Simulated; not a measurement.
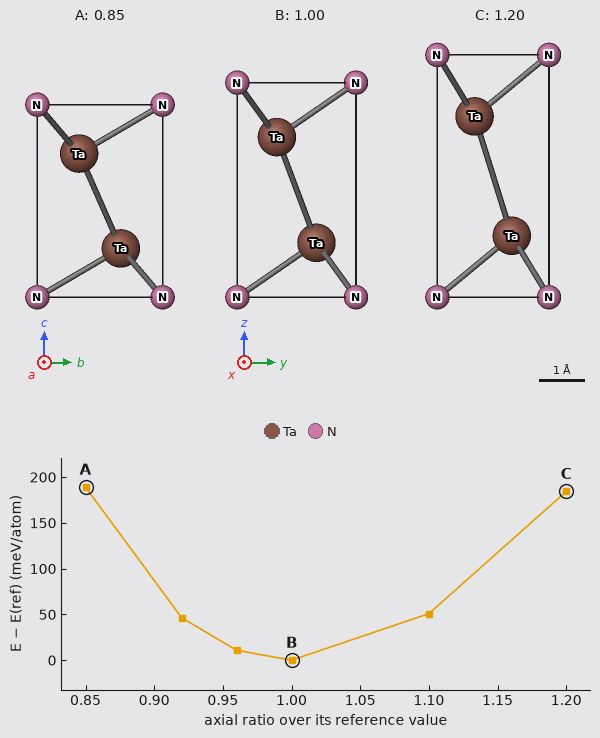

Energy scan for crystalline Ta$_{2}$N (P-3m1), in which the ratio of the cell's length along z to its lengths across, counted as 1 for the reference, is changed at fixed volume (a c/a path), with the atoms kept at their fractional coordinates. x, y and z are the Cartesian axes of the input. The lettered frames are marked on the plot. A ball-and-stick model of the cell of the calculation, seen along the a axis.

Computed with DFT PBEsol, scalar-relativistic, plane waves, PAW. Settings: plane-wave cutoff 420 eV; k-point mesh 18 × 18 × 12; occupations gaussian; smearing width 0.15 eV; no spin polarisation. Energies (free energies at the smearing named) are counted from the relaxed crystal.

What does the scan show?

Answer. The lowest computed point lies at the relative ratio 1.00 (0.0 meV/atom). At the ends of the scan the energy is 189.0 meV/atom (0.85) and 184.3 meV/atom (1.20). The distortion keeps the space group P-3m1. At the relative ratio 1.20 the cell of the drawing goes a 3.079 → 2.897 Å, b 3.079 → 2.897 Å, c 4.823 → 5.447 Å.

Cost: 6 of the runs behind this (PBEsol single point; inputs of 3 atoms) took 16 to 22 s of wall time each (median 18 s), on one thread of Intel Xeon Platinum 8259CL (Skylake/Cascade Lake). The hosts were shared with other jobs. The program was a development build.
